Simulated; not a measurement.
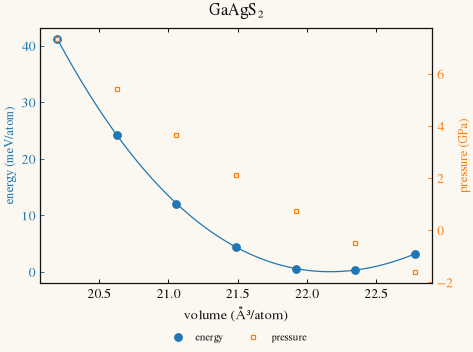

The figure shows the energy and pressure against volume for GaAgS₂, space group Cc (No. 9).

Cell as given: a = 5.751 Å, b = 5.751 Å, c = 6.595 Å, α = 115.80°, β = 115.80°, γ = 90.01°; 8 atoms.

Calculation: all-electron LAPW DFT, no spin polarisation; energies at scaled volumes of the given cell, shape and fractions fixed, counted from the fit's minimum, third-order Birch-Murnaghan fit. Level: PBE.

k mesh 5×5×5; occupations Fermi–Dirac; smearing width 0.05 eV; potentials all electron LAPW, scalar relativistic; program settings basis error eV/atom 0.001.

**Give the fitted equation-of-state parameters.**

A third-order Birch–Murnaghan fit gives V0 = 22.17 Å³/atom, B0 = 63 GPa and B′ = 4.8.

**What does the pressure do across the range?**

It falls from 7.32 GPa at volume 20.20 Å³/atom to −1.60 GPa at 22.78 Å³/atom, and changes sign near 22.18 Å³/atom.

Keep in mind: shape and atomic fractions are frozen while scaling, which makes layered, chain and framework solids too stiff.

The PBE equation of state behind this (8 atoms in its input) needed 12 min on 4 threads of Intel Xeon at 2.7 GHz. The host was shared, and the program was a development build.
